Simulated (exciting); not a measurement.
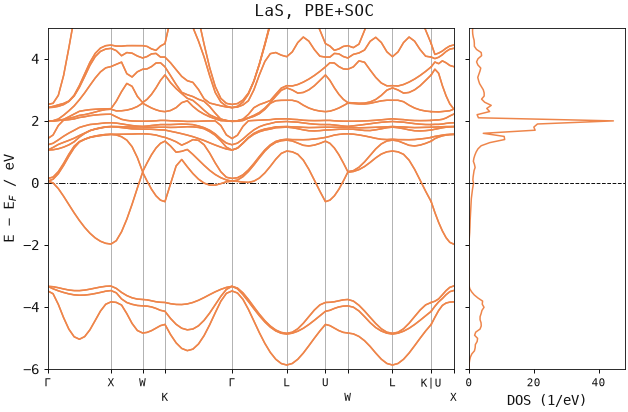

Band structure and density of states. Energies are counted from the Fermi level.

System: rocksalt LaS, space group Fm-3m (No. 225), 2 atoms in the primitive cell.

```cif
data_structure
_symmetry_space_group_name_H-M 'Fm-3m'
_symmetry_Int_Tables_number 225
_cell_length_a 5.8540
_cell_length_b 5.8540
_cell_length_c 5.8540
_cell_angle_alpha 90.000
_cell_angle_beta 90.000
_cell_angle_gamma 90.000
_cell_volume 200.61
loop_
_atom_site_label
_atom_site_type_symbol
_atom_site_symmetry_multiplicity
_atom_site_Wyckoff_symbol
_atom_site_fract_x
_atom_site_fract_y
_atom_site_fract_z
_atom_site_occupancy
La1 La 4 a 0.00000 0.00000 0.00000 1
S1 S 4 b 0.50000 0.00000 0.00000 1
```

Method: PBE, all-electron LAPW+lo, shipped species files, valence relativity iora*, spin-orbit coupling, no magnetisation, 6×6×6 k mesh, Fermi-Dirac smearing of 0.05 eV (exciting).

> Does this material conduct, going by its bands?

A metal: bands cross the Fermi level along this path.

> Which levels at U lie nearest to the Fermi level?

At U the nearest levels lie 0.61 eV below and 1.34 eV above the Fermi level.

> What is the density of states at the Fermi level?

The density of states at the Fermi level is about 1.3 per eV and cell (mean within 0.25 eV), or 0.63 per atom.

The k mesh is thin for a metal, so its Fermi level is uncertain by some hundredths of an eV. The k mesh is thin for a density of states, so fine features aren't converged. Bands are joined in order of energy, so crossings between the computed points show as kinks or gaps.

Run time: the PBE band structure with spin-orbit coupling behind this (2 atoms in its input) took 2.2 min of wall time on one thread of Intel Xeon Platinum 8488C (Sapphire Rapids). The command was `OMP_NUM_THREADS=1 exciting_smp`. The host was shared with other jobs, which can slow a run.
